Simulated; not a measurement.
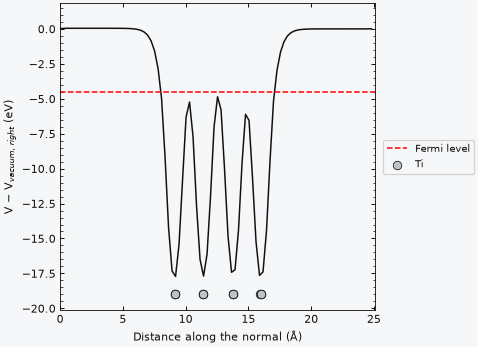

Plane-averaged electrostatic potential energy of an electron across the slab; circles at the bottom mark the heights of the atoms.

Input of the run:

```
crystal:
  lattice:
    - [5.7729299511, 0.0, 0.0]
    - [-2.8864649755, 4.9995039919, 0.0]
    - [0.0, 0.0, 25.0803234734]
  atoms:
    - { symbol: Ti, position: [0.3333333333, 0.1666666667, 0.3189751523] }
    - { symbol: Ti, position: [0.3333333333, 0.6666666667, 0.3189751523] }
    - { symbol: Ti, position: [0.8333333333, 0.1666666667, 0.3189751523] }
    - { symbol: Ti, position: [0.8333333333, 0.6666666667, 0.3189751523] }
    - { symbol: Ti, position: [0.1666666667, 0.3333333333, 0.410163815] }
    - { symbol: Ti, position: [0.1666666667, 0.8333333333, 0.410163815] }
    - { symbol: Ti, position: [0.6666666667, 0.3333333333, 0.410163815] }
    - { symbol: Ti, position: [0.6666666667, 0.8333333333, 0.410163815] }
    - { symbol: Ti, position: [0.3338705796, 0.1698035195, 0.5055163999] }
    - { symbol: Ti, position: [0.3347704813, 0.6701873326, 0.5052136889] }
    - { symbol: Ti, position: [0.8334012971, 0.1698446581, 0.5047701498] }
    - { symbol: Ti, position: [0.8331294769, 0.6687179751, 0.5047353518] }
    - { symbol: Ti, position: [0.1688792855, 0.3377767405, 0.5920134395] }
    - { symbol: Ti, position: [0.1687819411, 0.8364079588, 0.5920204539] }
    - { symbol: Ti, position: [0.664675791, 0.3348477974, 0.5934280938] }
    - { symbol: Ti, position: [0.6654973725, 0.8350499963, 0.5930784021] }
basis:
  ecutwfc: 420
kpoints:
  mp_grid: { grid: [4, 4, 1] }
hamiltonian:
  xc: pbe
  dispersion: d3bj
scf:
  occupations: { method: gaussian, width: 0.1 }
output:
  forces: true
  eigenvalues: true
  write_density: true
  volumetric_format: npy
efield:
  axis: 3
  dipole_correction: true
  ramp_width: 0.04
```

Launched with:
```bash
dft run input.yaml --threads 4 --pin off --max-ram 10240MiB --backend cpu --events-out ev --progress --plain --runs-dir out
```

What is the work function?

The work function is 4.49 eV on the top face and 4.54 eV on the bottom face. The two vacuum levels nearly agree, so the slab has next to no dipole along its normal.

How thick are slab and vacuum?

The outermost atoms are 6.9 Å apart, which leaves 18.2 Å of vacuum in a cell 25.1 Å high.

The atoms aren't at rest in this cell (largest force 0.5 eV/Å), so the relaxed material can differ.

Run time: the PBE+D3(BJ) single point behind this (16 atoms in its input) took 25 s of wall time on 4 threads of Arm Neoverse V1, with a peak memory of 1.9 GiB. The host was shared, and the program was a development build.
